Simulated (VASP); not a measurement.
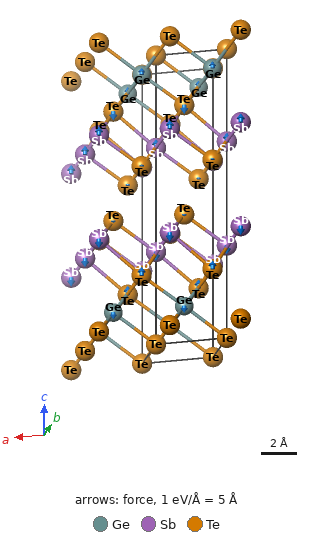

Starting geometry of solid Ge2Sb2Te5 (set up in P-3m1) with the computed forces as blue arrows. Style: ball-and-stick. Shown: the cell of the calculation, repeated 2 × 2 × 1 with one cell outlined, from a free direction.

The run lets cell and atoms move.

Theory: Kohn-Sham DFT of a periodic cell, PBE with D3(BJ), VASP PAW PBE potentials, recommended in VASP.

The input:
```
ALGO = Normal ; EDIFF = 1E-6
EDIFFG = -0.01 ; ENCUT = 600
GGA = PE ; IBRION = 2
ISIF = 3 ; ISMEAR = 0
IVDW = 12 ; KPAR = 2
LASPH = T ; LCHARG = F
LREAL = F ; LWAVE = F
NELM = 80 ; NSW = 90
PREC = Accurate ; SIGMA = 0.03
```

Launched with:
```bash
cat potpaw_PBE.64/Ge_d/POTCAR potpaw_PBE.64/Sb/POTCAR potpaw_PBE.64/Te/POTCAR > POTCAR
mpirun -np 2 vasp_std > vasp.out
```

Is this structure relaxed? If not, where do the atoms go?

It isn't relaxed: the largest force vector, on Te atoms, is 0.11 eV/Å. The final displacements have little in common with the starting forces (cosine between the two patterns 0.19). The largest moves relative to the cell, 0.035 Å, are those of Ge atoms. By element the largest moves are Ge 0.035 Å, Te 0.033 Å, Sb 0.029 Å. The drawn cell changes as follows: a = b 4.294 → 4.231 Å (−1.5 %), c 17.101 → 16.850 Å (−1.5 %); the volume changes by −4.4 %. Among the contacts that change: Ge–Te 3.040 → 2.975 Å, Sb–Te 3.202 → 3.158 Å, Ge–Te 2.999 → 2.955 Å, Sb–Te 3.010 → 2.994 Å. The space group stays P-3m1 (No. 164). After 23 geometry steps the energy has fallen by 67.1 meV per cell of the calculation. The largest force component goes from 0.11 to 0.0057 eV/Å. Pressure: −1.44 GPa at the start and 0.03 GPa at the end.

Run time: the PBE+D3(BJ) cell relaxation behind this (9 atoms in its input) took 22 min on 2 MPI ranks of Intel Xeon 6975P-C (Granite Rapids). The host was shared with other jobs.
